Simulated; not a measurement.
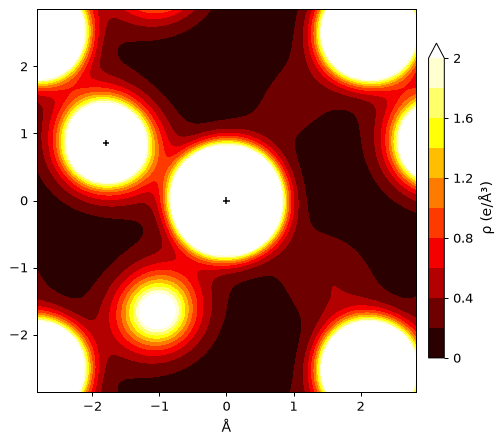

The valence electron density on a plane through atoms (crosses mark nuclei in the plane).

All numbers below come from an electronic-structure code, DFT, PBE, plane waves, PAW.

Candidates:
A. HfO2, a = 4.96 Å, b = 5.03 Å, c = 5.14 Å, α = 90.00°, β = 99.46°, γ = 90.00°. Space group P2₁/c; a cell that goes back to a database of computed crystals (as listed there, or changed since), not necessarily the ambient phase; started from the database structure prototype, which need not be the ambient phase; changed on purpose from its base cell (hydrostatic strain -3.0%); computed pressure about 27 GPa in this cell.
B. Ta2O5, a = 3.80 Å, b = 12.90 Å, c = 3.82 Å, α = 90.00°, β = 90.00°, γ = 90.00°. Space group Cmmm; a cell that goes back to a database of computed crystals (as listed there, or changed since), not necessarily the ambient phase; started from the database structure prototype, which need not be the ambient phase; changed on purpose from its base cell (hydrostatic strain -1.0%); computed pressure about 13 GPa in this cell.

> Which candidate gave the map?

Candidate A: HfO2 on the (001) plane of the conventional cell, which holds Hf and O. Hf–O (2.00 Å): ρ at the midpoint is about 0.98 e/Å³.

Time and hardware: of two timed runs behind this (PBE single point; inputs of 7 to 12 atoms), the shorter took 4.3 s of wall time and the longer 14 s, on 2 threads of AMD EPYC 7R13 (Zen 3), plus one NVIDIA H100 GPU for one of the runs. The hosts were shared, and the program was a development build.
